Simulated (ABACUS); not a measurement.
## YGa2: 7 runs along one coordinate

System: YGa2 (P6/mmm, 3 atoms in the cell).
Method: Kohn-Sham DFT of a periodic cell, PBE, PseudoDojo NC SR 0.4.1 PBE standard, no spin polarisation (ABACUS 3.10.1).

The 7 runs differ only in the geometry, by an even scaling of the cell at fixed fractional positions. The structure derives from an entry of the Crystallography Open Database.

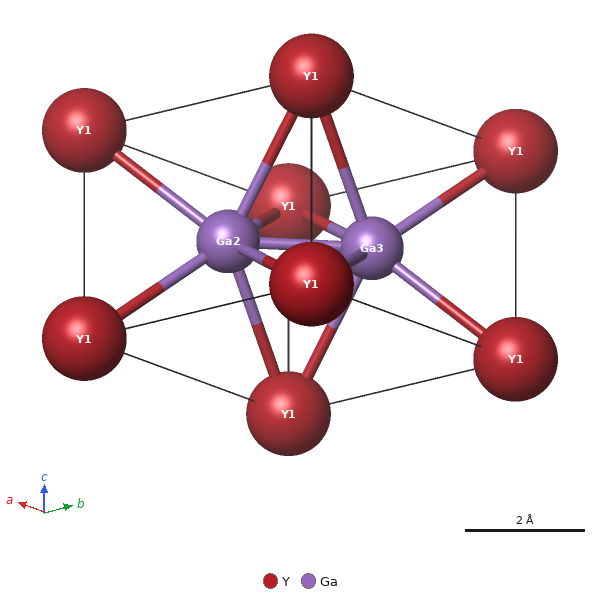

Figure 1. The structure of run 4 (ball-and-stick view of the cell of the calculation, seen at an oblique angle; atoms are numbered from 1 in the order of the input).

## The input of run 4
```
INPUT_PARAMETERS
suffix              YGa2
calculation         scf
basis_type          pw
pseudo_dir          ./
symmetry            1
dft_functional      pbe
ecutwfc             81
pseudo_rcut         10
nspin               1
nbands              23
ks_solver           dav
smearing_method     fd
smearing_sigma      0.00367493
scf_thr             1e-08
scf_nmax            100
mixing_type         broyden
mixing_beta         0.7
cal_force           1
cal_stress          1
kpar                4
```

## File STRU of run 4
```
ATOMIC_SPECIES
Y 88.9058 Y.upf
Ga 69.7230 Ga.upf

LATTICE_CONSTANT
1.8897261246

LATTICE_VECTORS
4.2170000000 0.0000000000 0.0000000000
-2.1085000000 3.6520291278 0.0000000000
0.0000000000 0.0000000000 4.1110000000

ATOMIC_POSITIONS
Direct

Y
0.0
1
0.0000000000 0.0000000000 0.0000000000 1 1 1

Ga
0.0
2
0.6666666667 0.3333333333 0.5000000000 1 1 1
0.3333333333 0.6666666667 0.5000000000 1 1 1
```

## File KPT of run 4
```
K_POINTS
0
Gamma
7 7 7 0 0 0
```

Command:
```bash
OMP_NUM_THREADS=1 mpirun -np 4 abacus > log
```

Run 2 differs from it as follows:
```diff
-4.2170000000 0.0000000000 0.0000000000
--2.1085000000 3.6520291278 0.0000000000
-0.0000000000 0.0000000000 4.1110000000
+4.1600065270 0.0000000000 0.0000000000
+-2.0800032635 3.6026713323 0.0000000000
+0.0000000000 0.0000000000 4.0554391350
```

## Results, with one run withheld

```csv
run,volume per atom (Å³),"free energy per atom, from the lowest run given (meV)",pressure (GPa)
1,19.838,22.36,5.72
2,20.260,?,?
3,20.682,2.68,1.83
4,21.104,0.00,0.17
5,21.526,1.44,−1.29
6,21.948,6.57,−2.60
7,22.370,15.01,−3.79
```

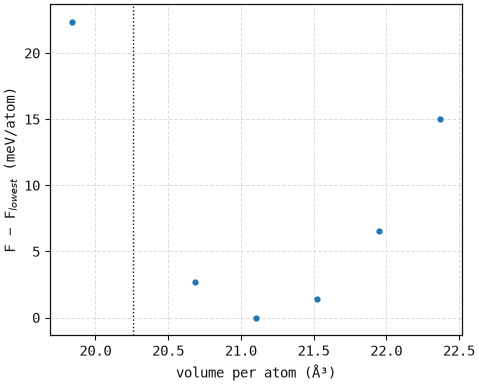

Figure 2. Free energy per atom of the runs given; the dotted line marks run 2.

Fit the runs given and predict run 2.

A cubic polynomial in V^(−2/3) (the Birch–Murnaghan form), fitted to the 6 runs given, misses them by under 0.01 meV per atom. With x = V^(−2/3) − 0.13048 Å⁻², it reads F = 0.00080087 − 312.54 x + 6.7029e+05 x² + 1.2544e+06 x³ (meV per atom). At run 2 it gives 9.95 meV per atom, and the run itself gives 9.96. The slope of the fit gives a pressure −dF/dV of 3.70 GPa there, and the run prints 3.67 GPa. The fit has its minimum at 21.160 Å³ per atom, where V d²F/dV² gives 77.2 GPa. Cell shape and fractional positions are held, so this is the stiffness under even scaling; the relaxed bulk modulus wasn't computed.

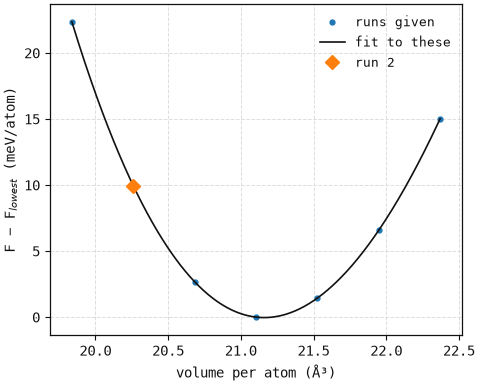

Figure 3. The fit and the withheld run.

## Some lines of the output (run 2)
```
[...]
                          Volume (Bohr^3) = 410.16
                             Volume (A^3) = 60.7793
 E_Fermi        0.8868148631         12.0657352093
 E_Fermi        0.8763862796         11.9238470518
 E_Fermi        0.8765154999         11.9256051843
 E_Fermi        0.8763739102         11.9236787575
 E_Fermi        0.8763186720         11.9229272036
 E_Fermi        0.8763143670         11.9228686304
 E_KS(sigma->0) -387.6319518253      -5274.0032716856
 E_Fermi        0.8763233434         11.9229907602
 final etot is -5274.0081208 eV
 EFERMI = 11.92299076 eV
 TOTAL-PRESSURE: 36.724788 KBAR
 !FINAL_ETOT_IS -5274.0081208335868723 eV
```

Run times: 7 timed runs behind this (PBE equation of state; inputs of 3 atoms) needed 12 to 15 s of wall time each (median 14 s), on 4 MPI ranks of Intel Xeon Platinum 8488C (Sapphire Rapids). The hosts were shared with other jobs.
